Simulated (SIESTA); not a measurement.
# A series of single points on TiO2

System: TiO2 (6 atoms in the cell).
Method: Kohn-Sham DFT of a periodic cell, LDA, PseudoDojo 0.4 standard, converted to PSML, no spin polarisation (SIESTA 5.4.2).

The 7 runs differ only in the geometry, by an even scaling of the cell at fixed fractional positions. The structure derives from an entry of the Crystallography Open Database.

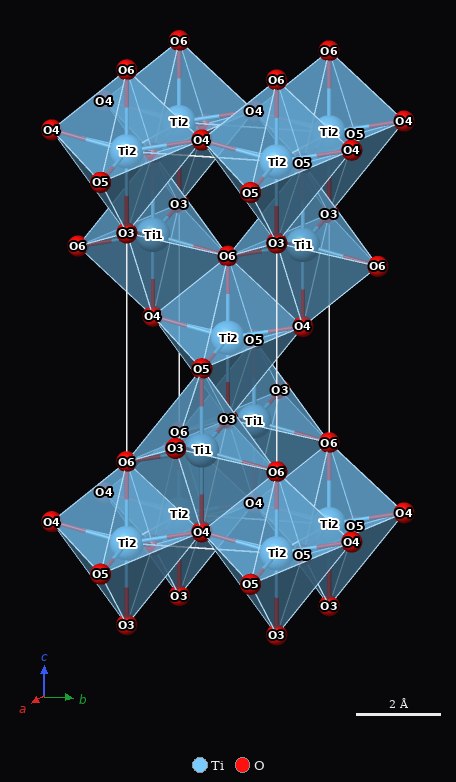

Figure 1. The structure of run 4 (polyhedral view of the cell 2 times as large as that of the calculation, set on its symmetry axes, seen slightly off an axis; polyhedra are completed across the faces of the cell; atoms are numbered from 1 in the order of the input). An atom can appear more than once, as a periodic image.

### Input of run 4
```
SystemName                      Anatase
SystemLabel                     TiO2
NumberOfSpecies                 2
NumberOfAtoms                   6
%block ChemicalSpeciesLabel
  1  22 Ti
  2   8 O
%endblock ChemicalSpeciesLabel

LatticeConstant                 1.0 Ang
%block LatticeVectors
    -1.8921000000     1.8921000000     4.7573000000
     1.8921000000    -1.8921000000     4.7573000000
     1.8921000000     1.8921000000    -4.7573000000
%endblock LatticeVectors
AtomicCoordinatesFormat         Fractional
%block AtomicCoordinatesAndAtomicSpecies
     0.7500000000     0.2500000000     0.5000000000  1  Ti
     0.0000000000     0.0000000000     0.0000000000  1  Ti
     0.7919000000     0.7919000000     0.0000000000  2  O
     0.5419000000     0.0419000000     0.5000000000  2  O
     0.9581000000     0.4581000000     0.5000000000  2  O
     0.2081000000     0.2081000000     0.0000000000  2  O
%endblock AtomicCoordinatesAndAtomicSpecies

%block kgrid.MonkhorstPack
    7   0   0  0.0
    0   7   0  0.0
    0   0   7  0.0
%endblock kgrid.MonkhorstPack
XC.Functional                   LDA
XC.Authors                      PW92
PAO.BasisSize                   DZP
PAO.EnergyShift                 0.003 Ry
Mesh.Cutoff                     800 Ry
OccupationFunction              FD
ElectronicTemperature           0.05 eV
MaxSCFIterations                120
SCF.MustConverge                false
SCF.Mixer.Method                Pulay
SCF.Mixer.Weight                0.25
SCF.Mixer.History               8
SCF.DM.Tolerance                5.0e-05
SCF.H.Tolerance                 1.0e-03 eV
WriteForces                     true
Charge.Mulliken                 end
%block PAO.Basis
  Ti 5
  n=3 0 2
    3.157 0.000
  n=4 0 2
    8.686 0.000
  n=3 1 2
    3.575 0.000
  n=4 1 1
    8.686
  n=3 2 2
    6.229 0.000
%endblock PAO.Basis
```

Command:
```bash
siesta < TiO2.fdf > TiO2.out 2>&1
```

Run 5 differs from it as follows:
```diff
-    -1.8921000000     1.8921000000     4.7573000000
-     1.8921000000    -1.8921000000     4.7573000000
-     1.8921000000     1.8921000000    -4.7573000000
+    -1.9046308288     1.9046308288     4.7888062162
+     1.9046308288    -1.9046308288     4.7888062162
+     1.9046308288     1.9046308288    -4.7888062162
```

### Results, with one run withheld

```tsv
run	volume per atom (Å³)	free energy per atom, from the lowest run given (meV)	pressure (GPa)	gap on the mesh (eV)
1	10.673	21.42	13.22	2.02
2	10.900	6.83	7.46	1.98
3	11.127	0.00	2.27	1.94
4	11.354	0.16	−2.42	1.91
5	11.581	?	?	?
6	11.808	18.73	−10.40	1.83
7	12.035	35.92	−13.80	1.80
```

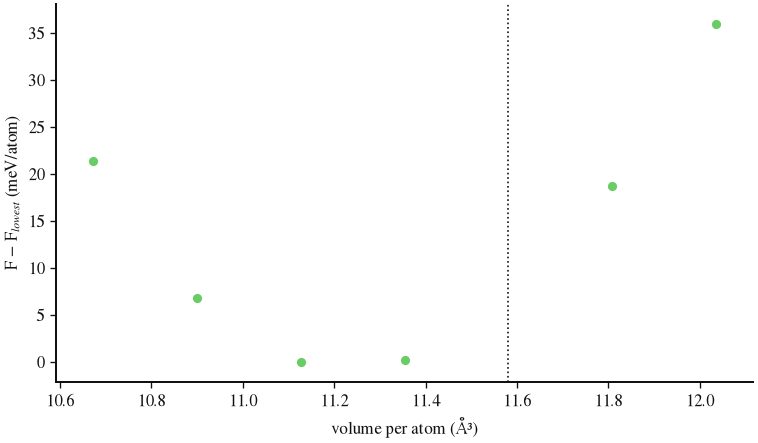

Figure 2. Free energy per atom of the runs given; the dotted line marks run 5.

What should run 5 give?

A cubic polynomial in V^(−2/3) (the Birch–Murnaghan form), fitted to the 6 runs given, misses them by at most 0.01 meV per atom. With x = V^(−2/3) − 0.19859 Å⁻², it reads F = −0.47169 − 712.5 x + 4.5978e+05 x² + 2.7907e+05 x³ (meV per atom). At run 5 it gives 6.62 meV per atom, and the run itself gives 6.63. The slope of the fit gives a pressure −dF/dV of −6.62 GPa there, and the run prints −6.62 GPa. The fit has its minimum at 11.234 Å³ per atom, where V d²F/dV² gives 232 GPa. Cell shape and fractional positions are held, so this is the stiffness under even scaling; the relaxed bulk modulus wasn't computed. The gap on the mesh goes, without turning, from 2.02 eV in run 1 to 1.80 eV in run 7; run 5 has 1.87 eV. These are gaps of this functional on this mesh, which can miss the band edges; they aren't the measured gap.

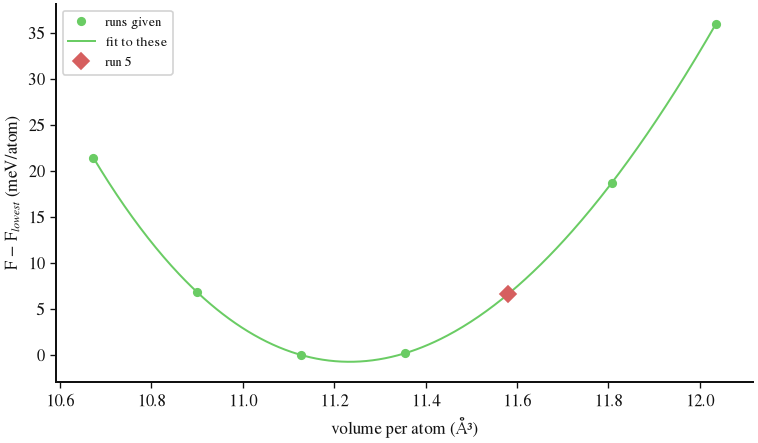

Figure 3. The fit and the withheld run.

### Some lines of the output (run 5)
```
[...]
outcell: Cell volume (Ang**3)        :     69.4878
stepf: Fermi-Dirac step function
siesta: Etot    =     -5012.586639
siesta: FreeEng =     -5012.586639
        iscf     Eharris(eV)        E_KS(eV)     FreeEng(eV)     dDmax    Ef(eV) dHmax(eV)
siesta: E_KS(eV) =            -5034.9034
siesta: E_KS - E_eggbox =     -5034.9034
siesta: Etot    =     -5034.903382
siesta: FreeEng =     -5034.903382
siesta:         Fermi =      -7.763102
siesta: Cell volume =         69.487850 Ang**3
    Orbital volume contribution        =           4.099988 eV
```

Notes: Points of doubt noted for this run: mulliken charges of long orbitals. With a small basis of atomic orbitals these values can differ much from converged plane-wave results.

Run times: 7 timed runs behind this (LDA single point; inputs of 6 atoms) took 80 s to 1.8 min of wall time each (median 1.7 min), on one thread of Intel Xeon 6975P-C (Granite Rapids). Launch command of the longest: `siesta TiO2.fdf > TiO2.out 2>&1`. The hosts were shared with other jobs.
